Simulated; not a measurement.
**Energy of SiO2 along a strain of the cell**

System: SiO2 (C2, 9 atoms in the cell).
Method: DFT r2SCAN, scalar-relativistic, plane waves, PAW, no spin polarisation.

The 5 runs differ only in the geometry, by a strain of the cell at fixed fractional positions. Against run 3, the strain is εyy = η. The structure derives from an entry of the Crystallography Open Database.

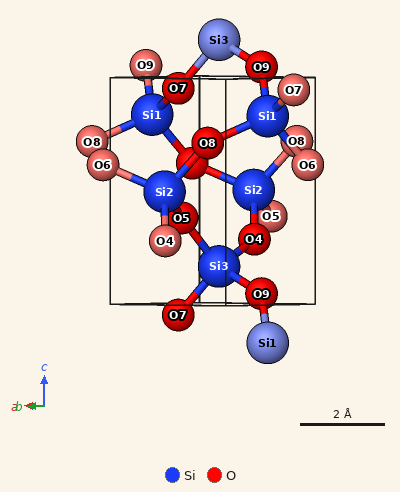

Figure 1. The structure of run 3 (ball-and-stick view of the reduced cell, seen at an oblique angle; neighbours outside the cell are drawn fainter; atoms are numbered from 1 in the order of the input). An atom can appear more than once, as a periodic image.

**Input of run 3**
```yaml
crystal:
  lattice:
    - [4.2624514457, -2.4362928508, -2.2107e-06]
    - [4.2624514457, 2.4362928508, -2.2107e-06]
    - [-2.8077e-06, 0.0, 5.4168398371]
  atoms:
    - { symbol: Si, position: [0.4689958106, 0.000102878, 0.1666668522] }
    - { symbol: Si, position: [0.5307865864, 0.4692134136, 0.5] }
    - { symbol: Si, position: [0.999897122, 0.5310041894, 0.8333331478] }
    - { symbol: O, position: [0.2686942336, 0.5868832109, 0.7152542571] }
    - { symbol: O, position: [0.8554811275, 0.4133128605, 0.6180838212] }
    - { symbol: O, position: [0.5866871395, 0.1445188725, 0.3819161788] }
    - { symbol: O, position: [0.1443267499, 0.2689355585, 0.0486000119] }
    - { symbol: O, position: [0.4131167891, 0.7313057664, 0.2847457429] }
    - { symbol: O, position: [0.7310644415, 0.8556732501, 0.9513999881] }
basis:
  ecutwfc: 500
kpoints:
  mp_grid: { grid: [6, 6, 4] }
hamiltonian:
  xc: r2scan
scf:
  occupations: { method: gaussian, width: 0.05 }
output:
  forces: true
  stress: true
  eigenvalues: true
```

Command:
```bash
dft run input.yaml --threads 2 --pin off --max-ram 5120MiB --backend cpu --events-out ev --progress --plain --runs-dir out
```

Lattice vectors (Å) and fractional positions of run 3:
```
   4.262451   -2.436293   -0.000002
   4.262451    2.436293   -0.000002
  -0.000003    0.000000    5.416840
Si  0.468996  0.000103  0.166667
Si  0.530787  0.469213  0.500000
Si  0.999897  0.531004  0.833333
O   0.268694  0.586883  0.715254
O   0.855481  0.413313  0.618084
O   0.586687  0.144519  0.381916
O   0.144327  0.268936  0.048600
O   0.413117  0.731306  0.284746
O   0.731064  0.855673  0.951400
```

Run 4 differs from it as follows:
```diff
-    - [4.2624514457, -2.4362928508, -2.2107e-06]
-    - [4.2624514457, 2.4362928508, -2.2107e-06]
+    - [4.2624514457, -2.4732063788, -2.2107e-06]
+    - [4.2624514457, 2.4732063788, -2.2107e-06]
```

**Results, with one run withheld**

```tsv
run	strain parameter η (%)	free energy per atom, from the lowest run given (meV)	pressure (GPa)	gap on the mesh (eV)
1	−1.0101	4.34	4.22	6.73
2	−0.5051	1.80	3.12	6.70
3	0.0000	0.00	2.05	6.67
4	1.5152	?	?	?
5	3.0303	3.98	−3.78	6.44
```

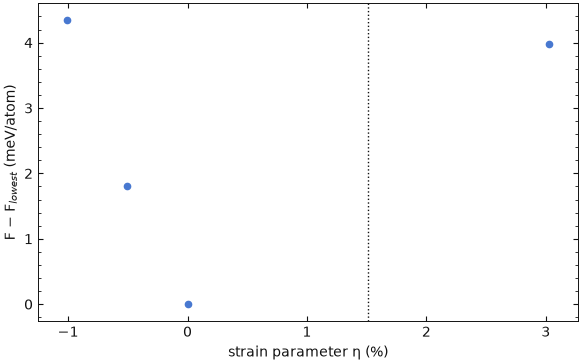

Figure 2. Free energy per atom of the runs given; the dotted line marks run 4.

Estimate the energy of run 4 from the others.

A quadratic polynomial in the coordinate, fitted to the 4 runs given, misses them by at most 0.01 meV per atom. With x = η − 0.3788, it reads F = −0.90327 − 1.8421 x + 1.3894 x² (meV per atom). At run 4 it gives −1.20 meV per atom, and the run itself gives −1.06. The fit has its minimum at η = 1.0417 %. The gap on the mesh goes, without turning, from 6.73 eV in run 1 to 6.44 eV in run 5; run 4 has 6.56 eV. These are gaps of this functional on this mesh, which can miss the band edges; they aren't the measured gap.

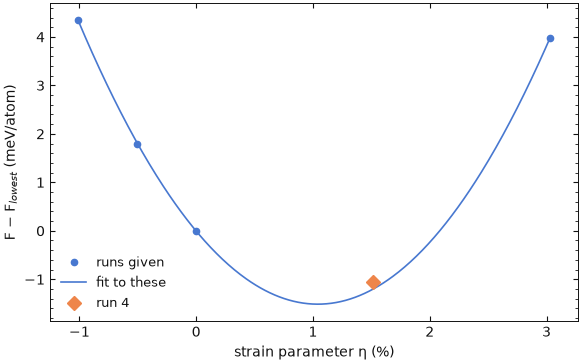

Figure 3. The fit and the withheld run.

**Output, shortened to warnings, some set-up lines, iterations and results (run 4)**
```
Basis set: ecut = 500 eV, 2869 PW (Γ), exchange–correlation on 144×144×160 points (64 copies of the dense FFT grid, shifted against one another)
Symmetry: 2 space group operations
k-points: 47 of 144 (time reversal used)
Initial density: superposition of atomic densities (neutral atoms: chi_scale 0, normalization atom), corrected by the library's trained network
[...]
SCF iter   1: F=—  HF=-5340.039322 eV  |F-HF|=—  |Δ(HF+E_count)|=         —  Δρ=6.94e-3  dr2=5.57e-2  dr2_τ=7.77e-1  ethr=1.77e-3  ⟨swp⟩=7.0  Hψ=8552  notcnv=0  defer=33
SCF iter   2: F=—  HF=-5340.289904 eV  |F-HF|=—  |Δ(HF+E_count)|=   2.51e-1  Δρ=4.69e-3  dr2=1.80e-2  dr2_τ=1.19e-3  ethr=1.16e-4  ⟨swp⟩=3.0  Hψ=3626  notcnv=0  defer=125
SCF iter   3: F=—  HF=-5340.286960 eV  |F-HF|=—  |Δ(HF+E_count)|=   2.94e-3  Δρ=5.72e-4  dr2=2.04e-4  dr2_τ=1.56e-4  ethr=3.74e-5  ⟨swp⟩=2.0  Hψ=2569  notcnv=0  defer=78
SCF iter   4: F=—  HF=-5340.287043 eV  |F-HF|=—  |Δ(HF+E_count)|=   8.31e-5  Δρ=2.26e-4  dr2=2.99e-5  dr2_τ=2.46e-6  ethr=4.26e-7  ⟨swp⟩=2.0  Hψ=2554  notcnv=0  defer=78
SCF iter   5: F=—  HF=-5340.287048 eV  |F-HF|=—  |Δ(HF+E_count)|=   4.79e-6  Δρ=9.06e-5  dr2=8.81e-6  dr2_τ=4.95e-7  ethr=6.23e-8  ⟨swp⟩=2.0  Hψ=2519  notcnv=0  defer=78
SCF iter   6: F=—  HF=-5340.287048 eV  |F-HF|=—  |Δ(HF+E_count)|=   5.75e-7  Δρ=4.99e-5  dr2=2.76e-6  dr2_τ=4.57e-8  ethr=1.84e-8  ⟨swp⟩=2.0  Hψ=2287  notcnv=0  defer=78
SCF iter   7: F=—  HF=-5340.287048 eV  |F-HF|=—  |Δ(HF+E_count)|=   7.37e-8  Δρ=1.40e-5  dr2=1.80e-7  dr2_τ=1.27e-8  ethr=5.76e-9  ⟨swp⟩=2.9  Hψ=2946  notcnv=0  defer=78
SCF iter   8: F=-5340.287048 eV  HF=-5340.287048 eV  |F-HF|=1.49e-9  |Δ(HF+E_count)|=   1.15e-8  Δρ=1.31e-6  dr2=1.47e-9  dr2_τ=2.28e-10  ethr=2.08e-10  ⟨swp⟩=10.3  Hψ=6492  …
SCF 1 converged in 8 iterations: F = -5340.287048 eV  dr2 = 1.47e-9
SCF converged after 8 iterations
Free energy (F): -5340.287048 eV
Harris-Foulkes:  -5340.287048 eV  (|F-HF|=1.49e-9)
Internal energy: -5340.287048 eV  (E = F + TS)
E sigma→0 (E₀):  -5340.287048 eV
Fermi energy:    5.274188 eV
--- Per-component energies (eV) ---
  E_band       = -243.742030
  E_kinetic    = 1214.415264
  E_local      = -2959.525161  (includes V_loc(G=0)·N_el)
  E_nonlocal   = 353.610917
  E_hartree    = 1065.248806
  E_xc         = -600.154499
  E_vxc        = -794.329415  (∫ρ·V_xc dr)
  E_paw        = -2525.406385  (= ΣΔE_a)
  E_vpaw       = -238.320626  (= ΣTr[D̂ρ^β])
  E_aug_tail   = 0.006460  (compensation charges beyond the density's cutoff)
  E_vtau       = 49.902514  (kinetic-family band-sum trace: ∫τ·v_τ [+ j·A + Jᵃ·Aᵃ] dr)
  E_ewald      = -1888.061505
  E_core_change = -0.420944  (= ΣΔE_core)
  E_smearing   = -0.000000  (= −TS)
  E_closure    = -0.000000  (closes the sum)
  Σ components = -5340.287048   (vs F -5340.287048, Δ=0.00e0)
--- Forces (eV/Å), atoms counted from 1 ---
  atom   1  Si    -0.01302636     0.08344154    -0.13610027
  atom   2  Si     0.00000000     0.00666766    -0.00000000
  atom   3  Si     0.01302636     0.08344154     0.13610027
  atom   4  O      0.01643874    -0.04427841    -0.04976712
  atom   5  O     -0.06535530     0.07545624    -0.03131228
  atom   6  O      0.06535530     0.07545624     0.03131228
  atom   7  O      0.05199253    -0.11795298     0.01397503
  atom   8  O     -0.01643874    -0.04427841     0.04976712
  atom   9  O     -0.05199253    -0.11795298    -0.01397503
  max |Σ_I F_I| component: 4.32e-7 eV/Å
--- Stress (GPa, compression-positive) ---
       -0.464493       0.000000       0.087720
        0.000000      -1.745968      -0.000000
        0.087735      -0.000000      -0.742044
  P = ⅓ Tr σ = -0.9842 GPa (-9.842 kbar)
```

Timing: 5 timed runs behind this (r2SCAN single point; inputs of 9 atoms) took 20 to 21 s of wall time each (median 20 s), on 2 threads of Arm Neoverse V2. The hosts were shared with other jobs. The program was a development build.
